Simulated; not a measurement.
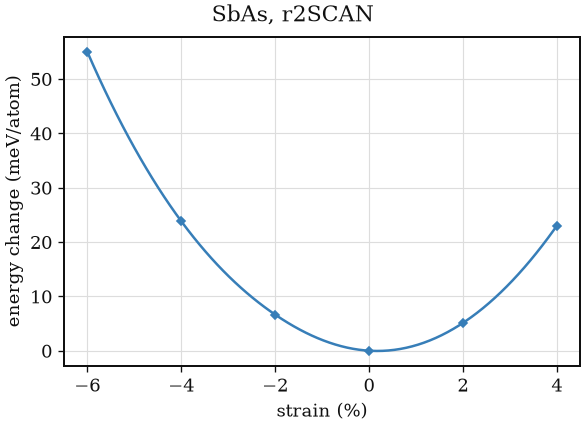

The figure shows the energy change against strain for SbAs, space group R-3m (No. 166).

The given structure:
```
CELL_PARAMETERS angstrom
4.09917 0.00000 0.00000
-2.04958 3.54998 0.00000
0.00000 0.00000 10.07596
ATOMIC_POSITIONS crystal
Sb 0.66667 0.33333 0.83333
Sb 0.33333 0.66667 0.16667
Sb 0.00000 0.00000 0.50000
As 0.00000 0.00000 0.00000
As 0.66667 0.33333 0.33333
As 0.33333 0.66667 0.66667
```

Method: energy, stress and cell of a relaxed crystal along a series of strains, atoms and what the cell freedom names relaxed within the symmetry; stress is positive in compression; plane waves with PAW datasets, Γ-centred k mesh; energies extrapolated to zero smearing. Level: r2SCAN, no spin polarisation.

wave cutoff 500 eV; k mesh 12×12×4; occupations Gaussian; smearing width 0.1 eV; strain kind biaxial in the ab plane; cell freedom length and tilt of c free.

From this curve and the settings, what does the calculation give for the volume change, c/a and stress xx at the same points?

The volume change rises from −5.61 % at strain −6 % to 3.50 % at 4 %. The c/a falls from 2.7933 at strain −6 % to 2.2616 at 4 %. The stress xx falls from 6.39 GPa at strain −6 % to −3.70 GPa at 4 %, and changes sign near 0 %.

```json
{"strain (%)": "-6", "volume change (%)": "-5.61", "c/a": "2.7933", "stress xx (GPa)": "6.39"}
{"strain (%)": "-4", "volume change (%)": "-3.45", "c/a": "2.6826", "stress xx (GPa)": "3.77"}
{"strain (%)": "-2", "volume change (%)": "-1.70", "c/a": "2.5672", "stress xx (GPa)": "1.89"}
{"strain (%)": "0", "volume change (%)": "0.00", "c/a": "2.4580", "stress xx (GPa)": "0.12"}
{"strain (%)": "2", "volume change (%)": "1.81", "c/a": "2.3582", "stress xx (GPa)": "-1.91"}
{"strain (%)": "4", "volume change (%)": "3.50", "c/a": "2.2616", "stress xx (GPa)": "-3.70"}
```

Caveats: given cell holds a small stress on this mesh.

Wall-clock times with 6 atoms in the input: r2SCAN single point, 74 s; r2SCAN cell relaxation (5 runs), 3.5 to 4.3 min each. They ran on one thread of Arm Neoverse V2. Launch command: `dft run input.yaml --threads 1 --pin off --max-ram 2560MiB --backend cpu --events-out ev --progress --plain --runs-dir out`. The times give a sense of scale, and aren't a controlled comparison. The hosts were shared with other jobs. The program was a development build.
